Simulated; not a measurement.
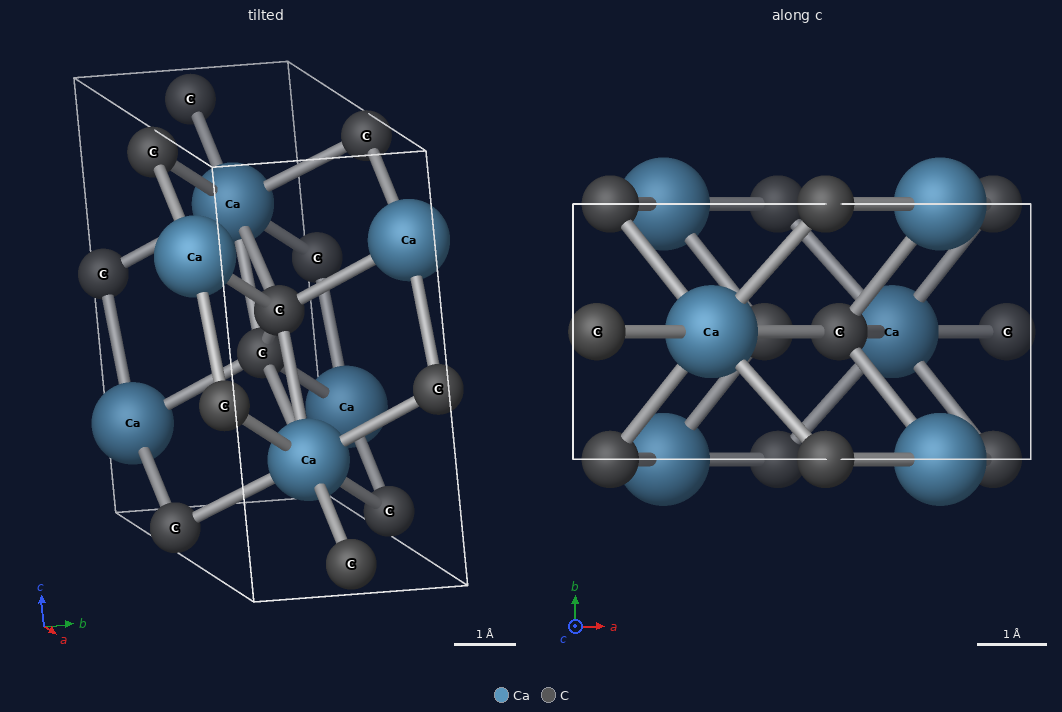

An orthographic ball-and-stick view of the structure, slightly off an axis and along the c axis. The edges of the conventional unit cell are marked.

CaC2, space group C2/m (No. 12), a = 6.967 Å, b = 3.719 Å, c = 7.190 Å, α = 90.00°, β = 107.04°, γ = 90.00°. The cell started as a structure listed in the Materials Project. The cell was then strained or its atoms displaced on purpose. A calculation with the program used it as input.

This one geometry was computed with an electronic-structure code (DFT, plane waves, PAW) at three levels of theory: HSE06, PBE and r2SCAN. It was relaxed with r2SCAN and then strained.

> How does the band gap change with the level of theory?

PBE: a gap of 2.01 eV, indirect; r2SCAN: a gap of 2.36 eV, indirect; HSE06: a gap of 3.33 eV, indirect.

> Collect the results in a table.

| level | cutoff (eV) | k-mesh of the run's cell | gap (eV) | pressure (GPa) |
| --- | --- | --- | --- | --- |
| HSE06 | 420 | 4×4×2 | 3.33 | 5.8 |
| PBE | 420 | 8×8×4 | 2.01 | 7.3 |
| r2SCAN | 500 | 8×8×4 | 2.36 | 6.0 |

Gaps are taken on the k-mesh, the band path or extra points of each run.

Wall times with 6 atoms in the input: PBE single point, 2.8 s; r2SCAN single point, 7.1 s; HSE06 single point, 27 s. They ran on 4 threads of Arm Neoverse V2. Each time covers all that its run computed. The hosts were shared, so the times are rough. The program was a development build.
